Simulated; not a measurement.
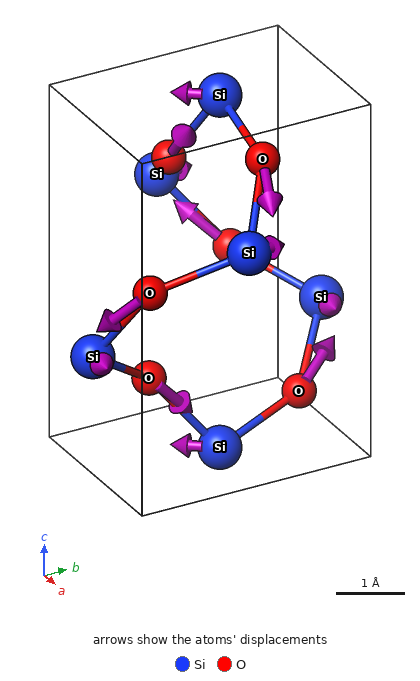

One vibrational mode of a crystal of SiO$_{2}$ at the zone centre. The purple arrows are the displacements of the atoms (eigenvector over the root of the mass), of arbitrary overall length and sign. The picture is a ball-and-stick view of the cell of the calculation, seen slightly off an axis.

Computed with DFT r2SCAN, scalar-relativistic, plane waves, PAW. (plane-wave cutoff 500 eV; k-point mesh 6 × 6 × 4; occupations gaussian; smearing width 0.05 eV; no spin polarisation)

Frequencies are those without the non-analytic (LO–TO) term.

What mode is this, and where does it lie in the spectrum?

Answer. This is the A₁ mode at 1088 cm⁻¹, optical level 15 of 16, counted from below, Raman-active by symmetry. Atoms of one kind move against one another, with no net shift of any sublattice; of the bonds it mainly stretches O–Si, some lengthening while others shorten; the kinetic energy is shared as O 78 %, Si 22 %.

Cost: a run of the r2SCAN phonon calculation behind this took 2.8 min of wall time on 2 threads of virtual AMD Turin (Zen 5), with a peak memory of 0.93 GiB. The host was shared, and the program was a development build.
